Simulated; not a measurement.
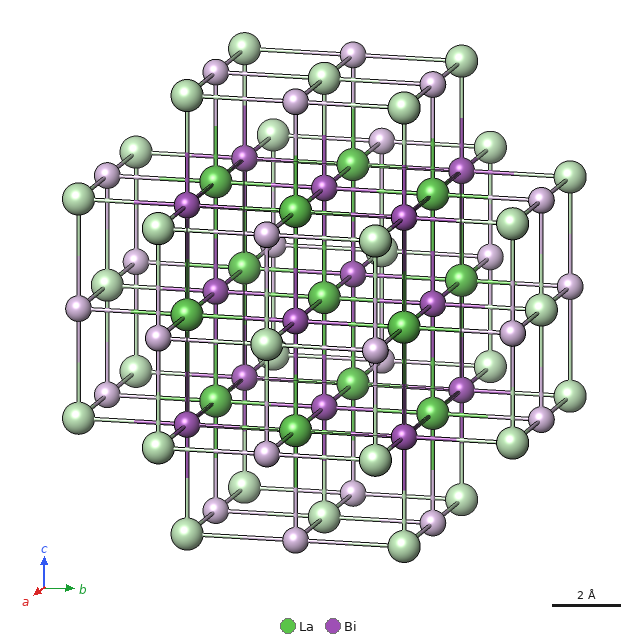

The crystal in a ball-and-stick representation, seen slightly off an axis. Lines trace the edges of the conventional unit cell. Bonded neighbours in the next cells are drawn too, in fainter colours.

Bonding distances used: Bi–La up to 4.20 Å (cut-off distances).

**Work out the formula from the picture.**

LaBi. The cell holds 4 La, 4 Bi, counting shared atoms by their share.

**State the lattice type.**

Face-centred cubic.

**Give the coordination environment of Bi.**

Each Bi has six La in an octahedral arrangement at about 3.3 Å.

**What is the topology of the bonding, in broad terms?**

The bonds build a three-dimensional framework.

Its origin is a structure listed in the Materials Project. The picture shows the end point of a geometry optimisation with DFT PBE, scalar-relativistic, plane waves, PAW.

Time and hardware: the PBE cell relaxation behind this (2 atoms in its input) took 33 s on one thread of Arm Neoverse V1, with a peak memory of 0.44 GiB. The host was shared, and the program was a development build.
